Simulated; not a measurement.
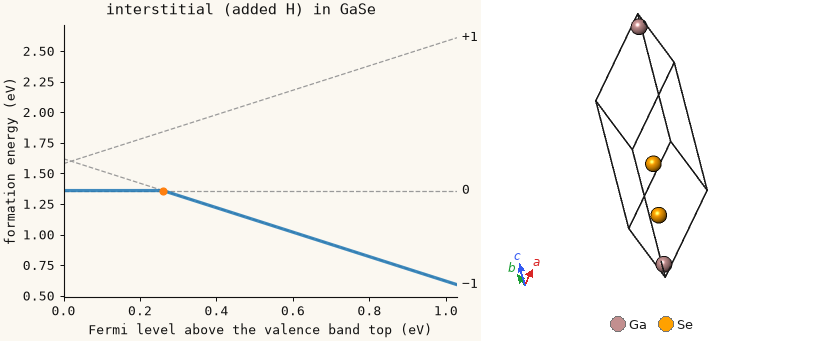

Calculation: charge states of a point defect in a periodic supercell, each relaxed, energies over the elements' standard states with the Fermi level at the host's valence band top, point-charge and potential alignment terms added, no band filling term, levels over that top; plane waves with PAW datasets; energies extrapolated to zero smearing. Level: PBEsol, allowed.

host atoms in supercell 48; wave cutoff 420 eV; k mesh 2×2×2; occupations Gaussian; smearing width 0.01 eV; k shift (0, 0, 0) (mesh steps); start displacement 0 Å; defect kind interstitial; added element H; defect place (0.6667, 0.6667, 0.6667) (fraction of the host cell vector); host gap 1.029 eV; static dielectric xx yy zz (11.24, 11.24, 6.5).

Cell as given: a = 8.450 Å, b = 8.450 Å, c = 8.450 Å, α = 25.62°, β = 25.62°, γ = 25.62°; 4 atoms.

Formation energy of each charge state against the Fermi level for interstitial (added H) in GaSe. The thick line follows the lowest charge state; the axis spans the host's computed gap. The cell is drawn beside the plot.

The stable charge changes at 0.26 eV (0/−1) above the valence band top. Of the charges run, the lowest is 0 at the valence band top, −1 at mid-gap and −1 at the conduction band bottom, 1.03 eV higher. With the Fermi level at mid-gap the formation energy is 1.1 eV against the elements' standard states.

Note: a crossing between the sampled k points may be missed; charged cell in a neutralising background; coarse k mesh; fractional moment from partly filled bands; narrow smearing for a metal; small supercell; symmetry that the supercell leaves at the site kept.

Wall times: PBEsol single point (48 atoms), 3.6 min on 4 threads of Intel Xeon at 2.5 GHz (Skylake/Cascade Lake); PBEsol relaxation (3 runs, 49 atoms), 1.8 to 13 min each on 4 threads of AMD EPYC 9R45 (Zen 5). Launch command: `dft run input.yaml --threads 4 --pin off --max-ram 10240MiB --backend cpu --events-out ev --progress --plain --runs-dir out`. The times give a sense of scale, and aren't a controlled comparison. The machines were shared, so the times are rough. The program was a development build.
